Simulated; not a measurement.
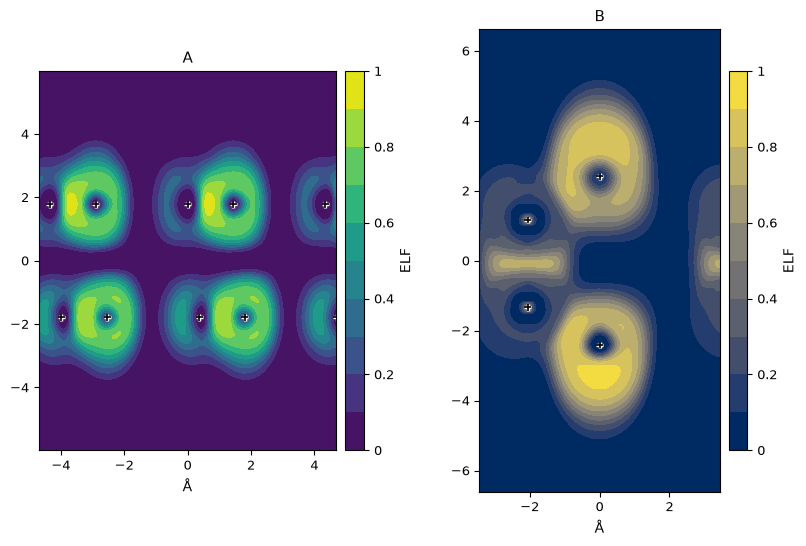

The electron localisation function of 2 systems, each on a plane through atoms (crosses mark nuclei in the plane).

The calculation used DFT PBE+D3(BJ), scalar-relativistic, plane waves, PAW.

System 1: BN (slab), the (110) plane of the calculation cell, a cut from vacuum to vacuum. 

```
CELL_PARAMETERS angstrom
2.50884 0.00000 0.00000
-1.25442 2.17272 0.00000
0.00000 0.00000 17.50000
ATOMIC_POSITIONS crystal
B 0.33333 0.66667 0.25714
N 0.66667 0.33333 0.25710
B 0.33333 0.83333 0.46123
N 0.66667 0.50000 0.46126
```

System 2: Ga2SeS (slab), the (110) plane of the calculation cell, a cut from vacuum to vacuum. Not relaxed (largest force component 0.7 eV/Å).

```xyz
4
Lattice="3.5590 0.0000 0.0000 -1.7795 3.0822 0.0000 0.0000 0.0000 35.4163" Properties=species:S:1:pos:R:3 pbc="T T T"
S     1.7795    1.0274   15.2963
Ga    0.0000    2.0548   16.3694
Ga    0.0000    2.0548   18.8701
Se    1.7795    1.0274   20.1182
```

Match each panel to its system.

Panel A is system 1, BN: the plane holds B and N. B–N (1.45 Å): the ELF peaks at about 0.95 between the atoms, as expected for a polar covalent bond. Panel B is system 2, Ga2SeS: the plane holds S, Ga and Se. Ga–S (2.32 Å): the ELF peaks at about 0.90 in the valence shell of S, 0.8 Å from its nucleus, and is about 0.65 at the midpoint.

Wall-clock times with 4 atoms in the input: PBE+D3(BJ) relaxation, 27 s on one thread of Arm Neoverse V2; PBE+D3(BJ) single point, 32 s on one thread of Arm Neoverse N1. Launch command: `dft run input.yaml --threads 1 --pin off --max-ram 3072MiB --backend cpu --events-out ev --progress --plain --runs-dir out`. Each time covers all that its run computed. The hosts were shared with other jobs. The program was a development build.
